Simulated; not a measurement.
```
CELL_PARAMETERS angstrom
-4.70407 -2.84414 0.00000
1.69985 -2.84414 0.00000
1.54899 0.92645 2.67418
ATOMIC_POSITIONS crystal
Sc 0.50000 0.50000 0.00000
Sc 0.00000 0.00000 0.00000
```

Space group P-1. This isn't the usual form at ambient conditions. The cell comes from a database of computed structures, not from a measurement.

Computed with DFT PBE, scalar-relativistic, plane waves, PAW.

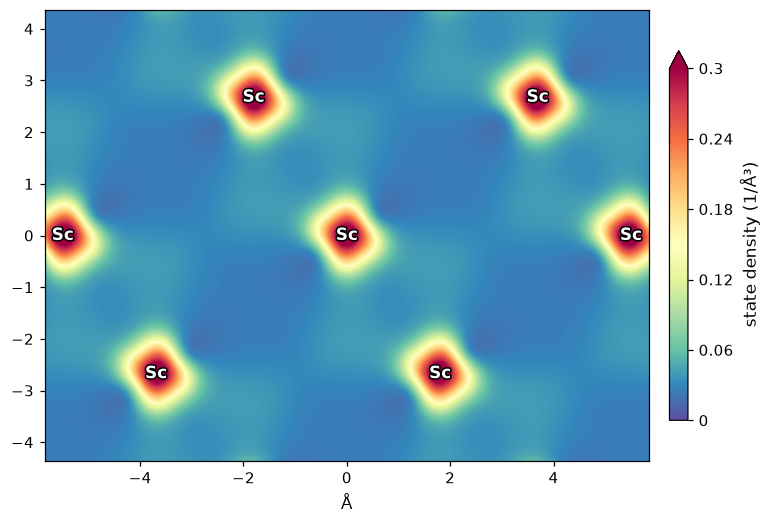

Sc. Density of the Kohn–Sham states from −0.25 to +0.25 eV about the Fermi level (the states at the Fermi level), scaled to one electron a cell: a map on the (010) plane of the conventional cell.

The plotted fields are those of the smooth pseudo-waves, so they aren't physical inside the PAW spheres.

### Describe these states.

Löwdin projections on the PAW files' atomic orbitals give Sc 3d (over 95 %).

Cost: of two timed runs behind this, the shorter needed 11 s of wall time and the longer 17 s, on one thread of Arm Neoverse V2. The hosts were shared, and the program was a development build.
